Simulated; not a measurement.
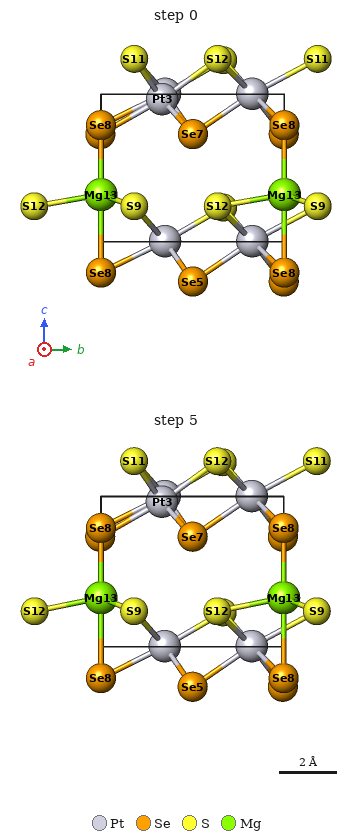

The structure of a crystal of MgPt₄Se₄S₄ (set up in P3m1) before (top) and after (bottom) a relaxation, at one scale.

The picture is a ball-and-stick view of the cell of the calculation, seen along the a axis.

Case: 1 Mg put on empty site 1 of 4 host cells, relaxed.

Theory: DFT PBE+D3(BJ), scalar-relativistic, plane waves, PAW.

Input
```yaml
crystal:
  lattice:
    - [7.4750288311, 1.0e-10, 0.0]
    - [-3.7375144156, 6.4735648617, 0.0]
    - [0.0, 0.0, 5.2013554286]
  atoms:
    - { symbol: Pt, position: [0.1746999549, 0.3493999097, 0.0029622015] }
    - { symbol: Pt, position: [0.1746999549, 0.8253000451, 0.0029622015] }
    - { symbol: Pt, position: [0.6666666667, 0.3333333333, -0.0332946149] }
    - { symbol: Pt, position: [0.6506000903, 0.8253000451, 0.0029622015] }
    - { symbol: Se, position: [0.4983009129, 0.5016990871, 0.7290717805] }
    - { symbol: Se, position: [0.4983009129, -0.0033981742, 0.7290717805] }
    - { symbol: Se, position: [0.0033981742, 0.5016990871, 0.7290717805] }
    - { symbol: Se, position: [0.0, 0.0, 0.7898816438] }
    - { symbol: S, position: [0.3634263495, 0.1817131747, 0.2398206474] }
    - { symbol: S, position: [0.3333333333, 0.6666666667, 0.2311785578] }
    - { symbol: S, position: [0.8182868253, 0.1817131747, 0.2398206474] }
    - { symbol: S, position: [0.8182868253, 0.6365736505, 0.2398206474] }
    - { symbol: Mg, position: [0.0, 0.0, 0.3188927472] }
basis:
  ecutwfc: 420
kpoints:
  mp_grid: { grid: [6, 6, 6] }
hamiltonian:
  xc: pbe
  dispersion: d3bj
scf:
  occupations: { method: gaussian, width: 0.1 }
output:
  forces: true
  stress: true
  eigenvalues: true
relax:
  adjacent_minimum: "off"
  f_tol: 0.025
  max_steps: 70
  cell: { stress_tol: 0.12 }
```

Launched with:
```bash
dft run input.yaml --threads 2 --pin off --max-ram 5120MiB --backend cpu --events-out ev --progress --plain --runs-dir out
```

### Describe what moved and what it gained.

The atom that moves furthest relative to the cell is Mg13 (0.035 Å along +c). By element the largest moves are Mg 0.035 Å, S 0.023 Å, Se 0.018 Å, Pt 0.005 Å. The drawn cell changes as follows: a = b 7.475 → 7.445 Å (−0.4 %), c 5.201 → 5.297 Å (+1.8 %); the volume changes by +1.0 %. Some distances before and after: Se8–Mg13 2.752 → 2.836 Å, Pt1–S11 2.617 → 2.605 Å, Se8–Mg13 (another image) 2.450 → 2.461 Å. The space group stays P3m1 (No. 156). After 4 accepted moves (5 points after the start) the energy has fallen by 0.5 meV per atom. The largest force component goes from 0.058 to 0.01 eV/Å. The pressure goes from −0.04 to −0.01 GPa. The SCF was repeated once at an unchanged geometry on a basis and grid sized afresh for the cell, which shifted the energy by less than 0.05 meV per atom at most.

Timing: the PBE+D3(BJ) cell relaxation behind this (13 atoms in its input) needed 2.6 min (wall time) on 2 threads of AMD EPYC 9R14 (Zen 4), with a peak memory of 1.1 GiB. The machine was shared with other jobs. The program was a development build.
